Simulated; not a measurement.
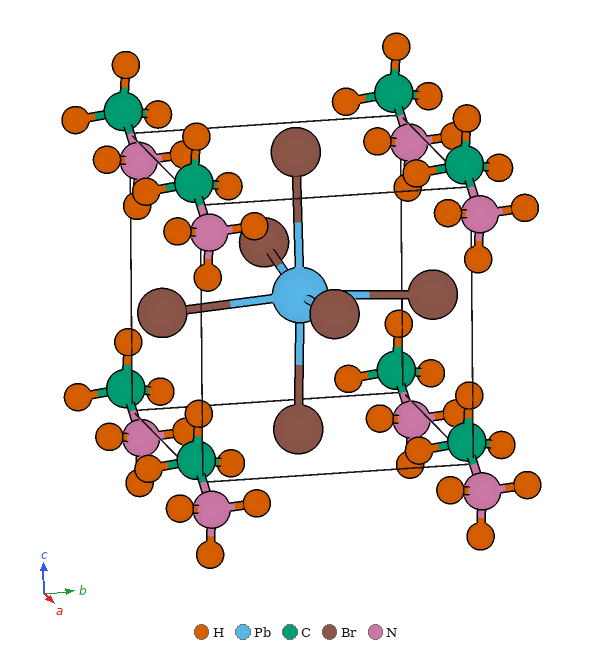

Ball-and-stick representation of a periodic structure, projected slightly off an axis. The frame is the conventional unit cell; atoms at its boundary are shown with their periodic copies. Finite groups of bonded atoms are drawn whole.

H6PbCBr3N, space group Pm (No. 6), a = 5.934 Å, b = 5.873 Å, c = 5.988 Å, α = 90.00°, β = 91.96°, γ = 90.00°. The structure was taken from a structure listed in the Materials Project. Earlier steps of the study may have refined or changed the cell and positions. It was run through an electronic-structure code as a DFT input.

This one geometry was computed with an electronic-structure code (DFT, plane waves, PAW) at five levels of theory: PBE, PBE0, PBE with spin-orbit coupling, r2SCAN and HSE06.

Q: How does the band gap change with the level of theory?

A: PBE with spin-orbit coupling: a gap of 0.87 eV, indirect; PBE: a gap of 1.99 eV, indirect; r2SCAN: a gap of 2.28 eV, indirect; HSE06: a gap of 2.54 eV, indirect; PBE0: a gap of 3.16 eV, indirect.

Q: Collect the results in a table.

A:
| level | cutoff (eV) | k-mesh of the run's cell | gap (eV) | pressure (GPa) |
| --- | --- | --- | --- | --- |
| PBE | 420 | 4×4×4 | 1.99 | 1.8 |
| PBE0 | 420 | 4×4×4 | 3.16 | 0.7 |
| PBE with spin-orbit coupling | 420 | 4×4×4 | 0.87 | 1.7 |
| r2SCAN | 500 | 4×4×4 | 2.28 | 0.5 |
| HSE06 | 420 | 4×4×4 | 2.54 | 0.7 |

Gaps are taken on the k-mesh, the band path or extra points of each run.

Time and hardware: 5 timed runs behind this (inputs of 12 atoms) took 21 s to 3 min of wall time each (median 39 s), on one NVIDIA H100 GPU, with 2 threads of AMD EPYC 7R13 (Zen 3). Among them: PBE band structure, 21 s; r2SCAN single point, 39 s; HSE06 single point, 2.1 min; PBE0 single point, 3 min. Each time covers all that its run computed. The hosts were shared, so the times are rough. The program was a development build.
